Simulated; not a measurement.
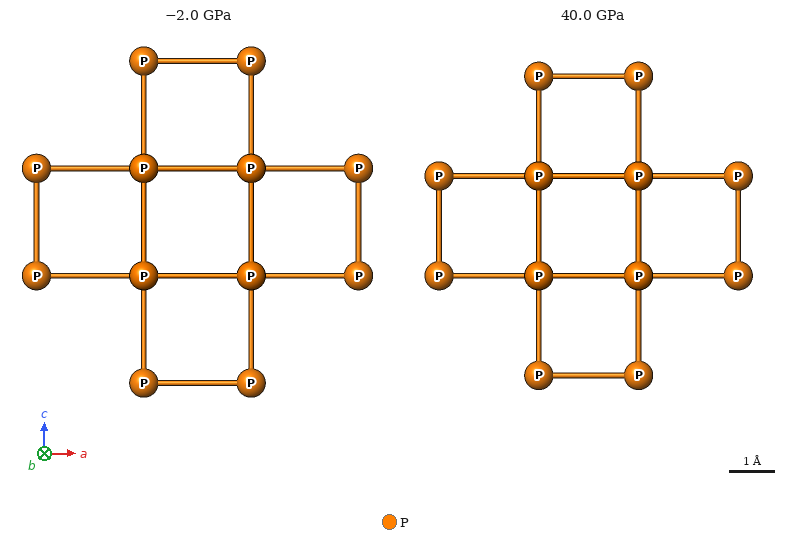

Solid P (set up in Pm-3m), relaxed (cell and atoms) at several target pressures. The picture shows the first and the last member. Style: ball-and-stick. Shown: the cell of the calculation, along the b axis.

Computed with an electronic-structure code: DFT PBE+D3(BJ), scalar-relativistic, plane waves, PAW. (plane-wave cutoff 420 eV; k-point mesh 18 × 18 × 18; occupations gaussian; smearing width 0.1 eV; no spin polarisation; cell and atoms relaxed; force threshold 0.008 eV/Å)

```
pressure (GPa)  volume (Å³/atom)  a (Å)
          −2.0            14.221  2.423
           0.0            13.950  2.407
           2.0            13.744  2.395
           5.0            13.446  2.378
          10.0                 ?      ?
          20.0            12.391  2.314
          40.0            11.402  2.251
```

Estimate the missing row from the others, and compare with the calculation.

Answer. Murnaghan's form V = V₀(1 + B′P/B₀)^(−1/B′), with V₀ = 13.950 Å³ from the row at zero pressure, fits the other rows with B₀ = 128 GPa and B′ = 4.14 (largest miss 0.044 Å³). At 10.0 GPa it gives 13.950 × (1 + 4.14 × 10.0/128)^(−1/4.14) = 13.037 Å³ per atom. The calculation gives 13.046 Å³/atom (a = 2.354 Å). The estimate is 0.009 Å³/atom too low. From the first member to the last: P–P 2.423 → 2.251 Å.

The whole series:

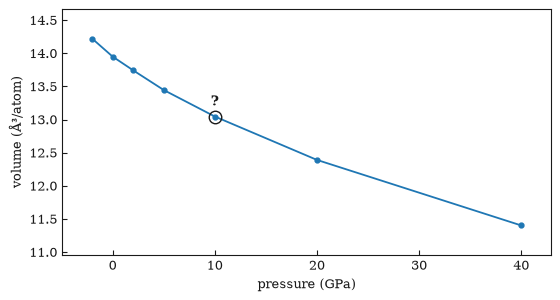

Cost: 7 of the runs behind this took 3 to 34 s of wall time each (median 19 s), on 1 to 4 threads of Arm Neoverse V2 (where recorded). Among them: PBE+D3(BJ) cell relaxation, 3 s on 4 threads. Some hosts were shared, and the program was a development build.
